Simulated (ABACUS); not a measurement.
**CsI: 7 runs along one coordinate**

System: CsI (Fm-3m, 2 atoms in the cell).
Method: Kohn-Sham DFT of a periodic cell, PBE, PseudoDojo NC SR 0.4.1 PBE standard, no spin polarisation (ABACUS 3.10.1).

The 7 runs differ only in the geometry, by an even scaling of the cell at fixed fractional positions. The structure derives from a Materials Project entry.

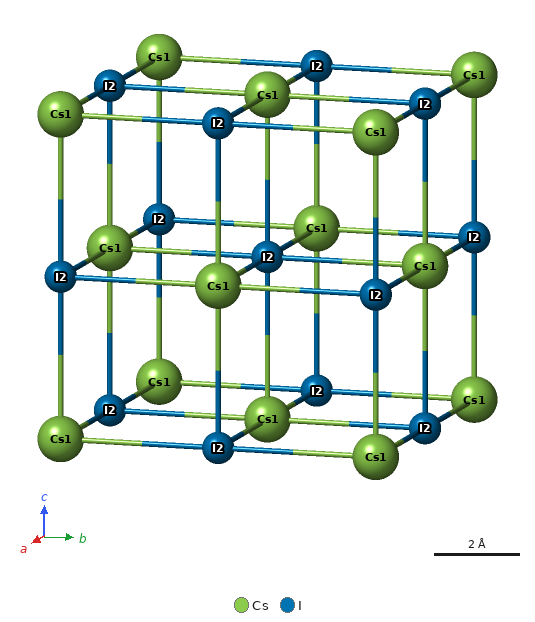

Figure 1. The structure of run 4 (ball-and-stick view of the cell 4 times as large as that of the calculation, set on its symmetry axes, seen slightly off an axis; atoms are numbered from 1 in the order of the input).

**The input of run 4**
```
INPUT_PARAMETERS
suffix              CsI
calculation         scf
basis_type          lcao
pseudo_dir          ./
orbital_dir         ./
symmetry            1
dft_functional      pbe
ecutwfc             100
pseudo_rcut         10
nspin               1
nbands              12
ks_solver           genelpa
smearing_method     fd
smearing_sigma      0.00367493
scf_thr             1e-07
scf_nmax            100
mixing_type         broyden
mixing_beta         0.7
cal_force           1
cal_stress          1
out_mul             1
```

**File STRU of run 4**
```
ATOMIC_SPECIES
Cs 132.9055 Cs.upf
I 126.9045 I.upf

NUMERICAL_ORBITAL
Cs_confined-atom_10au_3s2p2d.orb
I_confined-atom_8au_2s2p1d.orb

LATTICE_CONSTANT
1.8897261246

LATTICE_VECTORS
0.0000000000 3.9050812520 3.9050812520
3.9050812520 0.0000000000 3.9050812520
3.9050812520 3.9050812520 0.0000000000

ATOMIC_POSITIONS
Direct

Cs
0.0
1
0.0000000000 0.0000000000 0.0000000000 1 1 1

I
0.0
1
0.5000000000 0.5000000000 0.5000000000 1 1 1
```

**File KPT of run 4**
```
K_POINTS
0
Gamma
6 6 6 0 0 0
```

Command:
```bash
OMP_NUM_THREADS=1 mpirun -np 4 abacus > log
```

Run 2 differs from it as follows:
```diff
-0.0000000000 3.9050812520 3.9050812520
-3.9050812520 0.0000000000 3.9050812520
-3.9050812520 3.9050812520 0.0000000000
+0.0000000000 3.8523034140 3.8523034140
+3.8523034140 0.0000000000 3.8523034140
+3.8523034140 3.8523034140 0.0000000000
```

**Results, with one run withheld**

| run | volume per atom (Å³) | free energy per atom, from the lowest run given (meV) | pressure (GPa) | gap on the mesh (eV) |
| --- | --- | --- | --- | --- |
| 1 | 55.978 | 14.41 | 0.98 | 4.17 |
| 2 | 57.169 | ? | ? | ? |
| 3 | 58.360 | 3.84 | 0.47 | 4.07 |
| 4 | 59.551 | 1.18 | 0.25 | 4.02 |
| 5 | 60.742 | 0.00 | 0.07 | 3.98 |
| 6 | 61.933 | 0.14 | −0.10 | 3.93 |
| 7 | 63.124 | 1.47 | −0.25 | 3.89 |

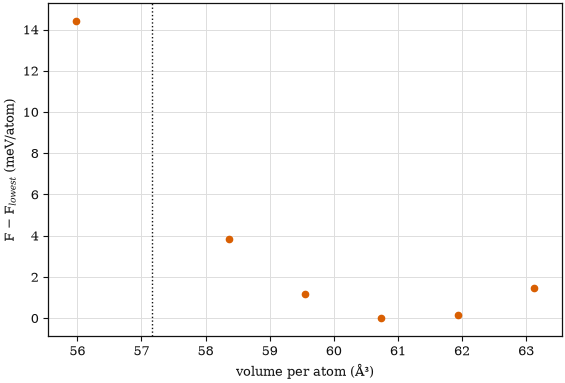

Figure 2. Free energy per atom of the runs given; the dotted line marks run 2.

What should run 2 give?

A cubic polynomial in V^(−2/3) (the Birch–Murnaghan form), fitted to the 6 runs given, misses them by under 0.01 meV per atom. With x = V^(−2/3) − 0.06534 Å⁻², it reads F = 0.71815 + 1728.3 x + 9.2633e+05 x² + 7.1496e+06 x³ (meV per atom). At run 2 it gives 8.18 meV per atom, and the run itself gives 8.18. The slope of the fit gives a pressure −dF/dV of 0.71 GPa there, and the run prints 0.71 GPa. The fit has its minimum at 61.193 Å³ per atom, where V d²F/dV² gives 8.75 GPa: the bulk modulus at this level, since symmetry fixes the shape and the positions. The gap on the mesh goes, without turning, from 4.17 eV in run 1 to 3.89 eV in run 7; run 2 has 4.12 eV. These are gaps of this functional on this mesh, which can miss the band edges; they aren't the measured gap.

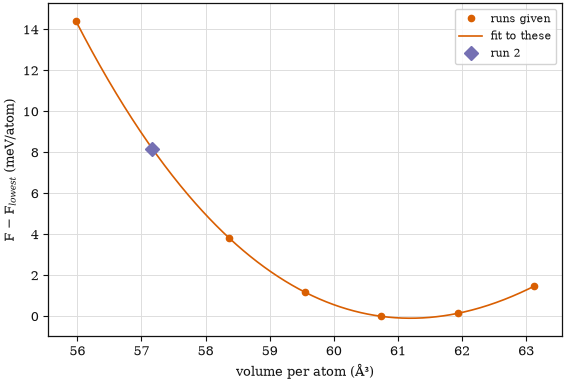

Figure 3. The fit and the withheld run.

**Some lines of the output (run 2)**
```
[...]
 E_Fermi        0.1810017853         2.4626556287
 E_Fermi        0.2975211012         4.0479822513
 E_Fermi        0.2983476168         4.0592275739
 E_Fermi        0.2996531754         4.0769906091
 E_Fermi        0.2998690765         4.0799280946
 E_Fermi        0.2999029495         4.0803889599
 E_Fermi        0.2999055738         4.0804246662
 E_Fermi        0.2999086215         4.0804661320
 E_KS(sigma->0) -72.8535202363       -991.2229945715
 E_Fermi        0.2999086133         4.0804660207
 final etot is -991.22299457 eV
 EFERMI = 4.0804660207 eV
 TOTAL-PRESSURE: 7.056579 KBAR
 !FINAL_ETOT_IS -991.2229945714772157 eV
```

Notes: Points of doubt noted for this run: home made orbitals.

Wall times with 2 atoms in the input: PBE single point, 6.9 s; PBE equation of state (6 runs), 6.7 to 7.3 s each. They ran on 4 MPI ranks of Intel Xeon at 2.6 GHz (Ice Lake). Each time covers all that its run computed. The hosts were shared with other jobs, which can slow a run.
